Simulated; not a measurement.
# Two runs on InAs

System: InAs (F-43m, 2 atoms in the cell).
Method of the first run: DFT r2SCAN, scalar-relativistic, plane waves, PAW, no spin polarisation.

The structure derives from an entry of the Crystallography Open Database. Text and figures count atoms from 1; the logs count them from 0 in places.

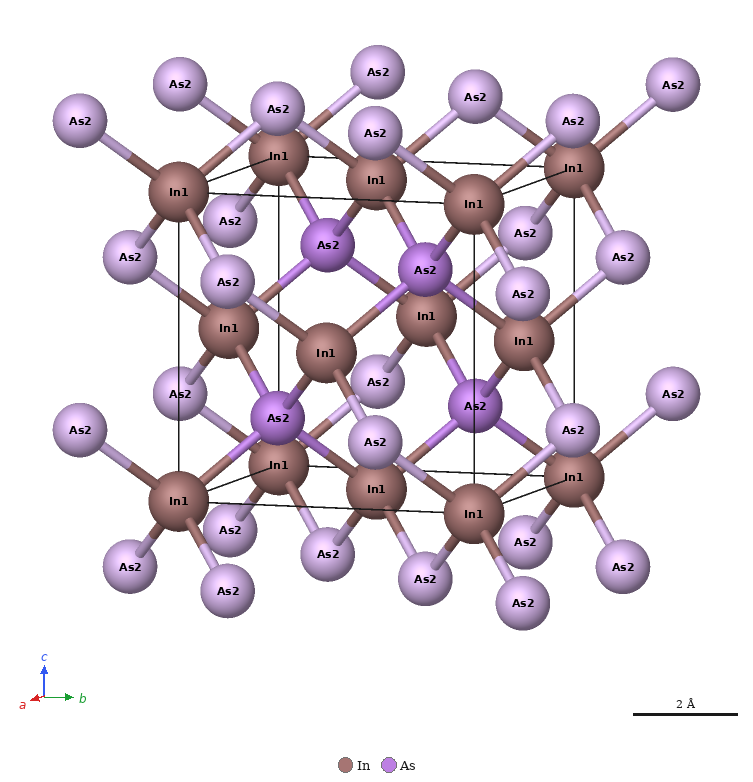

Fig. 1: The structure as given in the input (ball-and-stick view of the cell 4 times as large as that of the calculation, set on its symmetry axes, seen slightly off an axis; neighbours outside the cell are drawn fainter; atoms are numbered from 1 in the order of the input). An atom can appear more than once, as a periodic image. Near neighbours in the periodic cell (some may lie outside the picture): In has 4 As at 2.62 Å; As has 4 In at 2.62 Å.

**The input, the first run**
```yaml
crystal:
  lattice:
    - [0.0, 3.0233800484, 3.0233800484]
    - [3.0233800484, 0.0, 3.0233800484]
    - [3.0233800484, 3.0233800484, 0.0]
  atoms:
    - { symbol: In, position: [0.0, 0.0, 0.0] }
    - { symbol: As, position: [0.25, 0.25, 0.25] }
basis:
  ecutwfc: 500
kpoints:
  mp_grid: { grid: [10, 10, 10] }
hamiltonian:
  xc: r2scan
scf:
  occupations: { method: gaussian, width: 0.01 }
output:
  forces: true
  stress: true
  eigenvalues: true
```

Command:
```bash
dft run input.yaml --threads 1 --pin off --max-ram 2560MiB --backend cpu --events-out ev --progress --plain --runs-dir out
```

Hardware: 1 thread of Arm Neoverse V1, 24 GiB of memory available, shared host.

**Output, shortened to warnings, some set-up lines, iterations and results (the first run)**
```
Basis set: ecut = 500 eV, 1411 PW (Γ), exchange–correlation on 128×128×128 points (64 copies of the dense FFT grid, shifted against one another)
Symmetry: 24 space group operations
k-points: 47 of 1000 (time reversal used)
Initial density: superposition of atomic densities (neutral atoms: chi_scale 0, normalization atom), corrected by the library's trained network
[...]
SCF iter   1: F=—  HF=-10477.161306 eV  |F-HF|=—  |Δ(HF+E_count)|=         —  Δρ=6.00e-3  dr2=1.13e-2  dr2_τ=8.45e-3  ethr=1.77e-3  ⟨swp⟩=6.0  Hψ=4234  notcnv=0
SCF iter   2: F=—  HF=-10477.168608 eV  |F-HF|=—  |Δ(HF+E_count)|=   7.30e-3  Δρ=1.70e-3  dr2=1.21e-3  dr2_τ=6.70e-5  ethr=4.03e-5  ⟨swp⟩=3.0  Hψ=2249  notcnv=0
SCF iter   3: F=—  HF=-10477.168921 eV  |F-HF|=—  |Δ(HF+E_count)|=   3.13e-4  Δρ=7.28e-4  dr2=1.76e-4  dr2_τ=3.89e-6  ethr=4.32e-6  ⟨swp⟩=2.3  Hψ=1112  notcnv=0
SCF iter   4: F=—  HF=-10477.168985 eV  |F-HF|=—  |Δ(HF+E_count)|=   6.32e-5  Δρ=6.71e-5  dr2=1.50e-6  dr2_τ=3.84e-8  ethr=6.28e-7  ⟨swp⟩=2.3  Hψ=1267  notcnv=0
SCF iter   5: F=—  HF=-10477.168985 eV  |F-HF|=—  |Δ(HF+E_count)|=   6.65e-7  Δρ=2.70e-5  dr2=8.72e-7  dr2_τ=9.51e-9  ethr=5.36e-9  ⟨swp⟩=2.0  Hψ=1504  notcnv=0
SCF iter   6: F=-10477.168985 eV  HF=-10477.168985 eV  |F-HF|=3.45e-9  |Δ(HF+E_count)|=   3.63e-7  Δρ=4.66e-6  dr2=1.44e-8  dr2_τ=4.02e-10  ethr=3.57e-10  ⟨swp⟩=3.0  Hψ=3363  …
SCF 1 converged in 6 iterations: F = -10477.168985 eV  dr2 = 1.44e-8
SCF converged after 6 iterations
Free energy (F): -10477.168985 eV
Harris-Foulkes:  -10477.168985 eV  (|F-HF|=3.45e-9)
Internal energy: -10477.168985 eV  (E = F + TS)
E sigma→0 (E₀):  -10477.168985 eV
Fermi energy:    7.741304 eV
--- Per-component energies (eV) ---
  E_band       = -330.409532
  E_kinetic    = 346.885775
  E_local      = -3278.299757  (includes V_loc(G=0)·N_el)
  E_nonlocal   = -302.000928
  E_hartree    = 1588.273418
  E_xc         = -275.138883
  E_vxc        = -191.039400  (∫ρ·V_xc dr)
  E_paw        = -6033.095504  (= ΣΔE_a)
  E_vpaw       = -94.265187  (= ΣTr[D̂ρ^β])
  E_aug_tail   = 0.000002  (compensation charges beyond the density's cutoff)
  E_vtau       = 11.766167  (kinetic-family band-sum trace: ∫τ·v_τ [+ j·A + Jᵃ·Aᵃ] dr)
  E_ewald      = -2523.301246
  E_core_change = -0.491862  (= ΣΔE_core)
  E_smearing   = -0.000000  (= −TS)
  E_closure    = -0.000000  (closes the sum)
  Σ components = -10477.168985   (vs F -10477.168985, Δ=0.00e0)
--- Forces (eV/Å), atoms counted from 1 ---
  atom   1  In     0.00000000     0.00000000     0.00000000
  atom   2  As    -0.00000000     0.00000000     0.00000000
  max |Σ_I F_I| component: 2.06e-16 eV/Å
--- Stress (GPa, compression-positive) ---
        1.895780       0.000000      -0.000000
        0.000000       1.895780       0.000000
       -0.000000       0.000000       1.895780
  P = ⅓ Tr σ = 1.8958 GPa (18.958 kbar)
```

The input of the second run differs as follows (lines with − go, lines with + come):
```diff
-    - [0.0, 3.0233800484, 3.0233800484]
-    - [3.0233800484, 0.0, 3.0233800484]
-    - [3.0233800484, 3.0233800484, 0.0]
+    - [0.0, 3.0542329961, 3.0542329961]
+    - [3.0542329961, 0.0, 3.0542329961]
+    - [3.0542329961, 3.0542329961, 0.0]
-    - { symbol: In, position: [0.0, 0.0, 0.0] }
-    - { symbol: As, position: [0.25, 0.25, 0.25] }
+    - { symbol: In, position: [0.0, 0.0, 0.0], spin: 1.0 }
+    - { symbol: As, position: [0.25, 0.25, 0.25], spin: 1.0 }
+magnetization:
+  spin_polarized: true
```

What does this change do to the results?

With the same functional and potentials, the second run lies 4.9 meV per atom lower. The gap on the mesh goes from 0.25 to 0.08 eV. The pressure goes from 1.90 to 0.01 GPa. The volume per atom goes from 27.64 to 28.49 Å³. With spin allowed, the absolute moment of the cell comes to 0.00 μB. The SCF takes 14 iterations against 6. The plane waves at Γ go from 1411 to 1459. On the same kind of shared host the second run took about 4.5 times as long. The two runs start from different initial densities, which also moves the count.

**Output, shortened to warnings, some set-up lines, iterations and results (the second run)**
```
WARN: the starting moments were not kept: the SCF closed with an absolute magnetisation of 1.0e-5 μB, where they sum to 2 μB in size (2 sites). That is at most 0.1 of that sum. Measured as dr2_m measures the in/out step, that magnetisation stands 9.9e-12 eV from none, at or under the dr2_threshold of 1.0e-7 eV: it is no larger than a step whose dr2_m would equal this threshold. The system may …
Basis set: ecut = 500 eV, 1459 PW (Γ), exchange–correlation on 128×128×128 points (64 copies of the dense FFT grid, shifted against one another)
Symmetry: 24 space group operations
k-points: 47 of 1000 (time reversal used)
Initial density: superposition of atomic densities (chi_scale 0.1, normalization cell)
[...]
SCF iter   1: F=—  HF=-10476.914013 eV  |F-HF|=—  |Δ(HF+E_count)|=         —  Δρ=6.25e-2 (↑6.06e-2 ↓6.25e-2)  dr2=9.93e-1  dr2_τ=1.52e-2  dr2_m=1.84e0  M=0.002 μB ∫|m|=0.064 …
SCF iter   2: F=—  HF=-10476.933733 eV  |F-HF|=—  |Δ(HF+E_count)|=   1.97e-2  Δρ=4.39e-2 (↑4.19e-2 ↓4.39e-2)  dr2=2.21e-1  dr2_τ=1.81e-3  dr2_m=9.08e-1  M=0.002 μB ∫|m|=0.041 …
SCF iter   3: F=—  HF=-10477.057440 eV  |F-HF|=—  |Δ(HF+E_count)|=   1.24e-1  Δρ=3.06e-2 (↑2.90e-2 ↓3.06e-2)  dr2=3.91e-2  dr2_τ=7.13e-4  dr2_m=4.49e-1  M=0.002 μB ∫|m|=0.030 …
SCF iter   4: F=—  HF=-10477.124976 eV  |F-HF|=—  |Δ(HF+E_count)|=   6.75e-2  Δρ=2.07e-2 (↑2.06e-2 ↓2.07e-2)  dr2=1.07e-3  dr2_τ=2.24e-4  dr2_m=2.22e-1  M=0.002 μB ∫|m|=0.022 …
SCF iter   5: F=—  HF=-10477.151926 eV  |F-HF|=—  |Δ(HF+E_count)|=   2.69e-2  Δρ=1.46e-2 (↑1.45e-2 ↓1.46e-2)  dr2=1.85e-4  dr2_τ=1.07e-4  dr2_m=1.10e-1  M=0.002 μB ∫|m|=0.017 …
[... 5 lines ...]
SCF iter  11: F=—  HF=-10477.178855 eV  |F-HF|=—  |Δ(HF+E_count)|=   6.27e-7  Δρ=5.12e-6 (↑4.91e-6 ↓5.12e-6)  dr2=6.23e-10  dr2_τ=6.38e-11  dr2_m=1.29e-8  M=-0.000 μB …
SCF iter  12: F=—  HF=-10477.178855 eV  |F-HF|=—  |Δ(HF+E_count)|=   1.25e-7  Δρ=2.28e-6 (↑2.28e-6 ↓2.19e-6)  dr2=8.16e-11  dr2_τ=2.68e-11  dr2_m=2.60e-9  M=-0.000 μB …
SCF iter  13: F=—  HF=-10477.178855 eV  |F-HF|=—  |Δ(HF+E_count)|=   3.84e-9  Δρ=5.10e-7 (↑4.99e-7 ↓5.10e-7)  dr2=2.86e-11  dr2_τ=3.29e-12  dr2_m=1.28e-10  M=-0.000 μB …
SCF iter  14: F=-10477.178855 eV  HF=-10477.178855 eV  |F-HF|=1.38e-10  |Δ(HF+E_count)|=  3.06e-10  Δρ=2.35e-7 (↑2.21e-7 ↓2.35e-7)  dr2=2.72e-12  dr2_τ=1.22e-13  …
SCF 1 converged in 14 iterations: F = -10477.178855 eV  dr2 = 2.72e-12
WARN: the starting moments were not kept: the SCF closed with an absolute magnetisation of 1.0e-5 μB, where they sum to 2 μB in size (2 sites). That is at most 0.1 of that sum. Measured as dr2_m measures the in/out step, that magnetisation stands 9.9e-12 eV from none, at or under the dr2_threshold …
this state was not tested for a lower state beside it, because the mixer in use, unlike msr1, does not test its closes by its own steps (another_mixer; see scf.mixing.algorithm and scf.lower_state_search)
SCF converged after 14 iterations
Magnetization: 0.0000 μB (14.0000 up, 14.0000 down)
Absolute magnetization: 0.0000 μB (∫|ρ↑−ρ↓|, with the PAW one-centre terms)
Spin contamination: 0.0000 ħ² per cell (⟨S²⟩ above its minimum at these occupations)
Per-site moments (μB) at R_I (Å): [(1.6080377968848932e-6, 1.0910803875259443), (-1.4743776864205205e-6, 1.0910803875259443)]
Free energy (F): -10477.178855 eV
Harris-Foulkes:  -10477.178855 eV  (|F-HF|=1.38e-10)
Internal energy: -10477.178855 eV  (E = F + TS)
E sigma→0 (E₀):  -10477.178855 eV
Fermi energy:    7.255417 eV
--- Per-component energies (eV) ---
  E_band       = -340.098915
  E_kinetic    = 345.969411
  E_local      = -3318.971152  (includes V_loc(G=0)·N_el)
  E_nonlocal   = -302.032180
  E_hartree    = 1603.926501
[...]
```

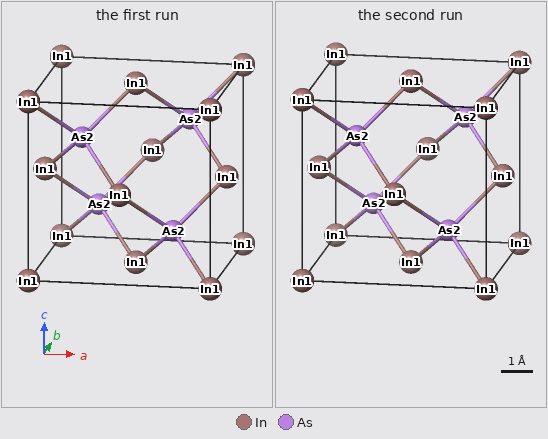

Fig. 2: The two input geometries at one scale (ball-and-stick view of the cell 4 times as large as that of the calculation, set on its symmetry axes, seen slightly off an axis). The atoms keep their places relative to the cell (all moves are under 0.005 Å). The volume changes by +3.1 %, with a = b = c 6.047 → 6.108 Å (+1.0 %). Among the contacts that change: In1–As2 2.618 → 2.645 Å.

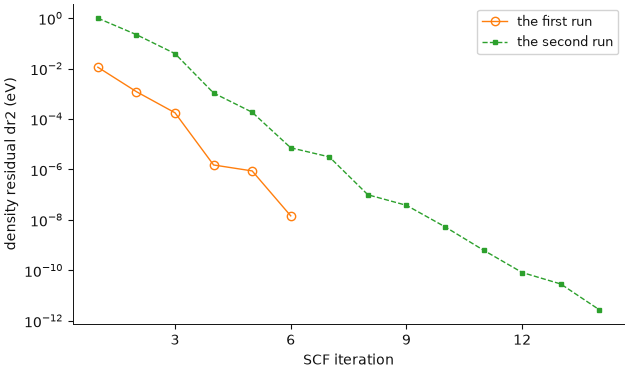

Fig. 3: Convergence of the two runs: density residual dr2 against the SCF iteration. The first run takes 6 iterations in all, and the second run takes 14.

**The two runs side by side**

```tsv
quantity	the first run	the second run
outcome	converged	converged
free energy per atom (eV)	−5238.5845	−5238.5894
gap on the mesh (eV)	0.25	0.08
pressure (GPa)	1.90	0.01
volume per atom (Å³)	27.64	28.49
largest force (eV/Å)	0.000	0.000
SCF iterations	6	14
irreducible k-points	47	47
plane waves at Γ	1411	1459
net moment of the cell (μB)	–	0.00
absolute moment of the cell (μB)	–	0.00
wall time (shared host)	12 s	53 s
```

For the second run: Warnings: some starting moments were not kept; the state was not tested for a lower one.
